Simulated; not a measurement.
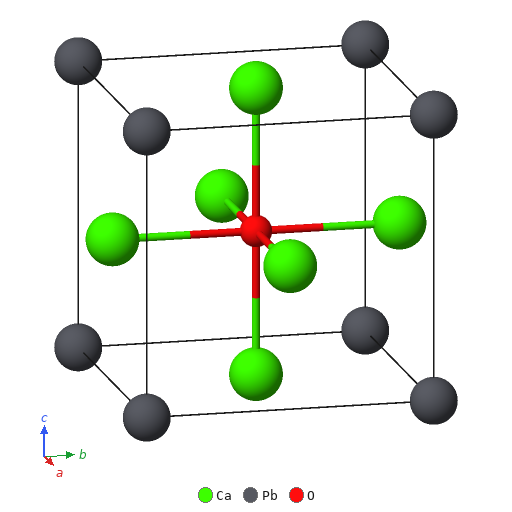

System: Ca₃PbO, space group Pm-3m (No. 221). The picture shows the cell.

Structure:
```
CELL_PARAMETERS angstrom
4.84700 0.00000 0.00000
0.00000 4.84700 0.00000
0.00000 0.00000 4.84700
ATOMIC_POSITIONS crystal
Ca 0.00000 0.50000 0.50000
Ca 0.50000 0.00000 0.50000
Ca 0.50000 0.50000 0.00000
Pb 0.00000 0.00000 0.00000
O 0.50000 0.50000 0.50000
```

Method: biaxial strain in the xy plane and strain along z of a crystal, fractional coordinates fixed, by plane-wave density functional theory with PAW datasets, free energies less that of the undisturbed cell. Level: PBEsol, no spin polarisation.

wave cutoff 420 eV; k mesh 10×10×10; occupations Gaussian; smearing width 0.15 eV; k shift (0, 0, 0) (mesh steps); start as given.

Predict the map of the energy change over strain zz and strain xx = yy. The grid: strain zz −0.03, −0.015, 0, 0.015, 0.03 ; strain xx = yy −0.03, −0.015, 0, 0.015, 0.03.

At the origin a neighbouring grid point lies 2.47 meV/atom lower, so the given structure isn't at the minimum of this landscape. The energy change is least, −2.47 meV/atom, at strain zz of 0 and strain xx = yy of −0.015, and largest, 46.68 meV/atom, at strain zz of 0.03 and strain xx = yy of 0.03. Near the origin the softest direction lies along strain zz, turned by about 17° so that strain xx = yy takes the opposite sign; the curvature across the valley is 3.3 times that along it.

Energy change (meV/atom); rows strain xx = yy, columns strain zz:
|  | −0.03 | −0.015 | 0 | 0.015 | 0.03 |
| --- | --- | --- | --- | --- | --- |
| −0.03 | 12.45 | 6.50 | 4.45 | 5.82 | 10.18 |
| −0.015 | 1.56 | −2.34 | −2.47 | 0.70 | 6.76 |
| 0 | 0.26 | −1.70 | 0.00 | 4.87 | 12.53 |
| 0.015 | 7.23 | 7.13 | 10.55 | 17.04 | 26.21 |
| 0.03 | 21.33 | 22.99 | 28.06 | 36.08 | 46.68 |

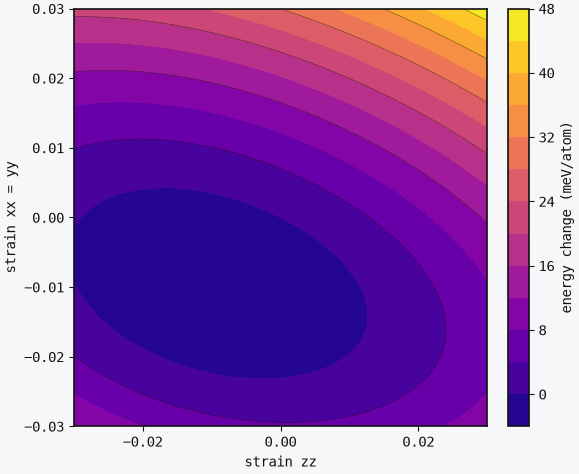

Limits of the calculation: reference crystal is not relaxed.

Run times: 25 of the runs behind this (PBEsol single point; inputs of 5 atoms) took 8.8 to 28 s of wall time each (median 19 s), on one thread of Arm Neoverse V2. Launch command: `dft run input.yaml --threads 1 --pin off --max-ram 2560MiB --backend cpu --events-out ev --progress --plain --runs-dir out`. The hosts were shared with other jobs. The program was a development build.
